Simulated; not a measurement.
```
Sr Mo O
1.0
    -2.73087   -2.73087    6.09395
    -2.73087   -2.73087   -6.09395
     5.46173   -5.46173    0.00000
Sr Mo O
4 4 16
Direct
  0.00000 0.00000 0.00000
  0.50000 0.50000 0.50000
  0.50000 0.00000 0.25000
  0.00000 0.50000 0.75000
  0.00000 0.00000 0.50000
  0.50000 0.50000 0.00000
  0.50000 0.00000 0.75000
  0.00000 0.50000 0.25000
  0.60531 0.26634 0.69805
  0.10531 0.76634 0.19805
  0.26634 0.10531 0.44805
  0.76634 0.60531 0.94805
  0.63246 0.97143 0.93582
  0.13246 0.47143 0.43582
  0.52857 0.86754 0.56418
  0.02857 0.36754 0.06418
  0.97143 0.13246 0.68582
  0.47143 0.63246 0.18582
  0.89469 0.73366 0.55195
  0.39469 0.23366 0.05195
  0.23366 0.89469 0.80195
  0.73366 0.39469 0.30195
  0.86754 0.02857 0.31418
  0.36754 0.52857 0.81418
```

Space group I4₁/a; a cell that goes back to a database of computed crystals (as listed there, or changed since), not necessarily the ambient phase; computed without spin polarisation.

All numbers below come from DFT PBE, scalar-relativistic, plane waves, PAW.

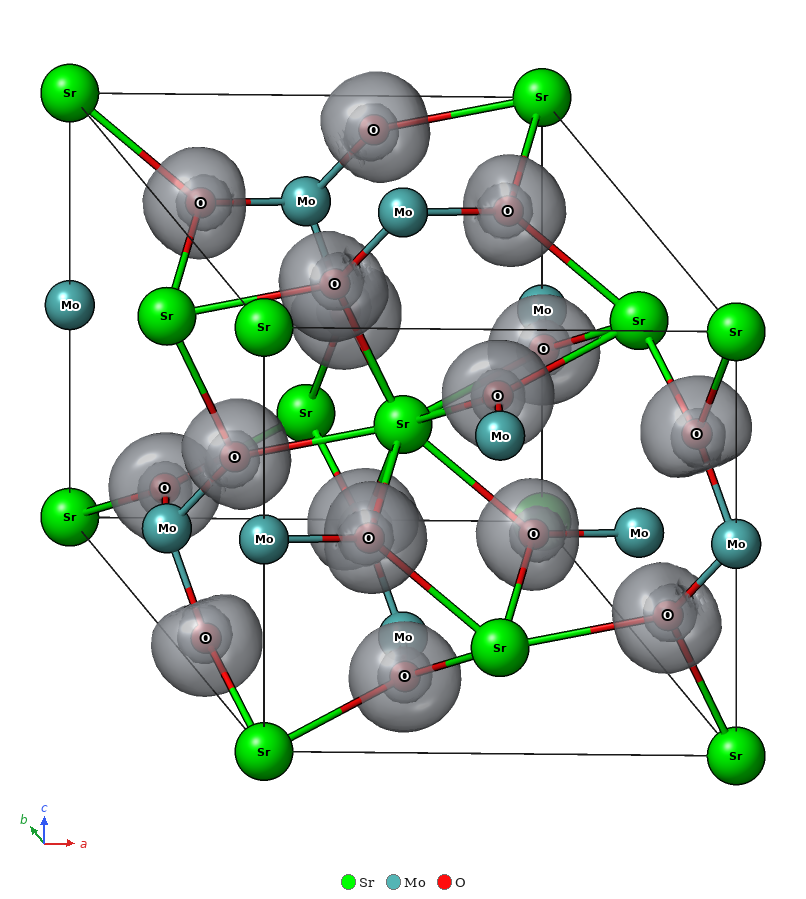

SrMoO4. Isosurface of the electron localisation function at 0.75 (grey), seen at an oblique angle. Core shells and regions of very low density are left out. Sticks mark near contacts.

Core electrons are frozen (PAW), and the valence fields are smoothed inside the atomic spheres.

Describe the localisation domains.

The ELF exceeds this value in 16 regions wrapped around O (the valence shell of each), counted in one cell of 24 atoms. Any copies at cell faces, edges or corners count once. Profiles from the grid: Mo–O (1.78 Å): the ELF peaks at about 0.75 in the valence shell of O, 0.5 Å from its nucleus, and drops to about 0.35 between the two atoms. Sr–O (2.62 Å): the ELF is about 0.05 at the midpoint: a closed-shell, largely ionic contact.

Metal or insulator at this level of theory?

It is gapped, with a Kohn–Sham gap of 3.9 eV at the computed k-points, an upper bound to the gap of this method.

Run time: a run of the PBE single point behind this (24 atoms in its input) took 2 s of wall time on 8 threads of Intel Xeon at 2.6 GHz (Ice Lake), with a peak memory of 0.99 GiB. Command: `dft run input.yaml --threads 8 --pin off --max-ram 14336MiB --backend cpu --events-out ev --progress --plain --runs-dir out`. The host was shared, so the time is rough. The program was a development build.
